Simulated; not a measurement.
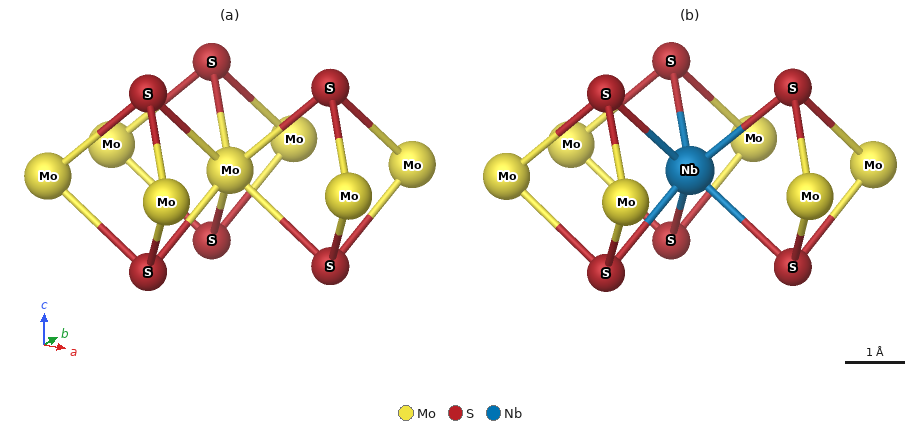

Left: perfect MoS2. Right: the same region with one point defect, after relaxing the atoms in a supercell of 39 sites. Style: ball-and-stick. Shown: the atoms within 3.3 Å of one point, slightly off an axis.

All numbers below come from DFT PBE, scalar-relativistic, plane waves, PAW. (plane-wave cutoff 420 eV; k-point mesh 2 × 2 × 2; occupations gaussian; smearing width 0.01 eV; mesh shifted by (0.5, 0.5, 0.5); collinear spin) The cell is small and the k-mesh coarse, so the numbers are rough. The axes drawn are those of the host's conventional cell.

Q: Which defect is it?

A: A molybdenum atom is replaced by niobium.

The charge state of the cell is 0.

Q: What does the relaxation do around it?

A: In the host the Mo atom has 6 S at 2.41 Å; the Nb atom ends with 6 S at 2.45 Å. Of the host's atoms, a sulfur atom moves furthest from its site, by 0.05 Å. Relaxing the atoms from the host's sites lowers the energy by 0.10 eV. At a tolerance of 0.02 Å the relaxed supercell has space group R3.

Wall time of the runs with 39 atoms in the input, where recorded: PBE single point, 65 s on 4 threads of AMD EPYC (Zen 3); PBE relaxation, 7.8 min on 4 threads of Arm Neoverse V1. Each time covers all that its run computed. The machines were shared, and the program was a development build.
